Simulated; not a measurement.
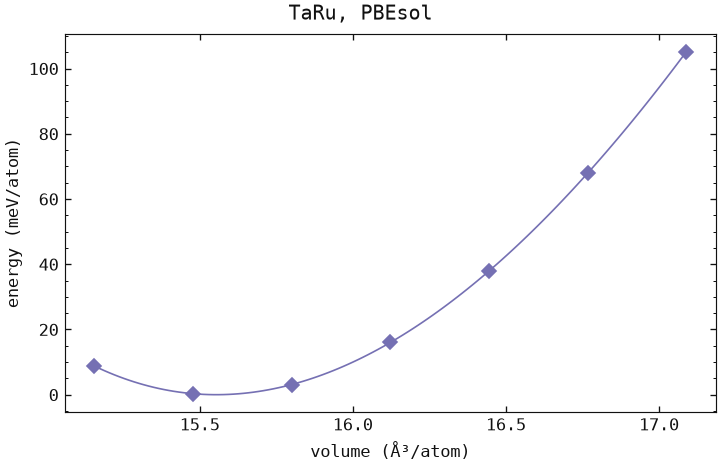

The plot gives the computed energy against volume for TaRu, space group Cmmm (No. 65).

The given structure:
```yaml
crystal:
  lattice:
    - [1.65412, -2.34161, 0.00000]
    - [1.65412, 2.34161, 0.00000]
    - [0.00000, 0.00000, 4.16242]
  atoms:
    - { symbol: Ta, position: [0.50000, 0.50000, 0.50000] }
    - { symbol: Ru, position: [0.00000, 0.00000, 0.00000] }
```

Method: plane-wave DFT, no spin polarisation; energies at scaled volumes of the given cell, shape and fractions fixed, counted from the fit's minimum, third-order Birch-Murnaghan fit. Level: PBEsol.

```csv
setting,value
k mesh,10×10×7
occupations,Fermi–Dirac
smearing width,0.05 eV
potentials,built-in PAW
wave cutoff,420 eV
density cutoff,1680 eV
```

This calculation gives: equilibrium volume 15.55 Å³/atom and bulk modulus 263 GPa.

Now the level changes from PBEsol to r2SCAN. The second calculation uses wave cutoff 500.0 eV. How do these quantities change?

The equilibrium volume rises from 15.55 to 15.79 Å³/atom (+1.5 %) and the bulk modulus falls from 263 to 258 GPa (−1.9 %).

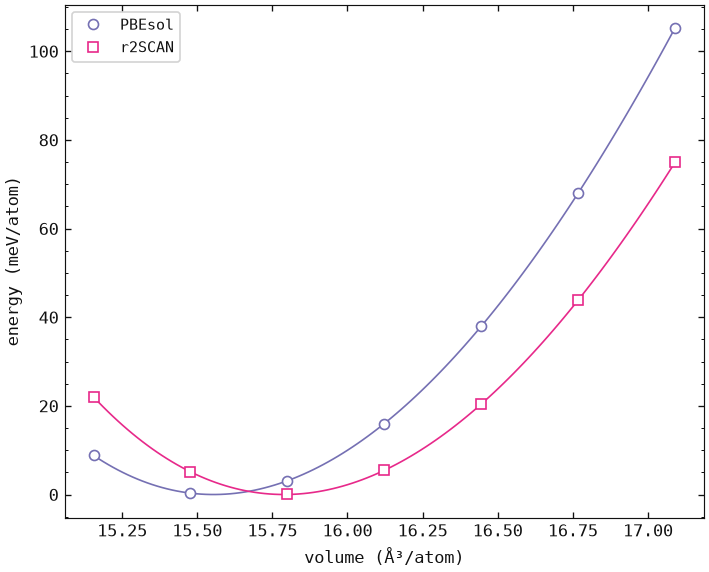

The two results together.

For both, limits of the calculation: the atomic fractions, and in a volume scan the shape, are frozen while scaling, which makes layered, chain and framework solids too stiff.

V0 and the bulk modulus come from third-order Birch–Murnaghan fits.

Wall times with 2 atoms in the input: PBEsol single point (7 runs), 9.9 to 17 s each; r2SCAN single point (7 runs), 16 to 23 s each; PBEsol equation of state, 87 s; r2SCAN equation of state, 2.3 min. They ran on 2 threads of Intel Xeon at 2.5 GHz (Skylake/Cascade Lake). The times give a sense of scale, and aren't a controlled comparison. The hosts were shared, and the program was a development build.
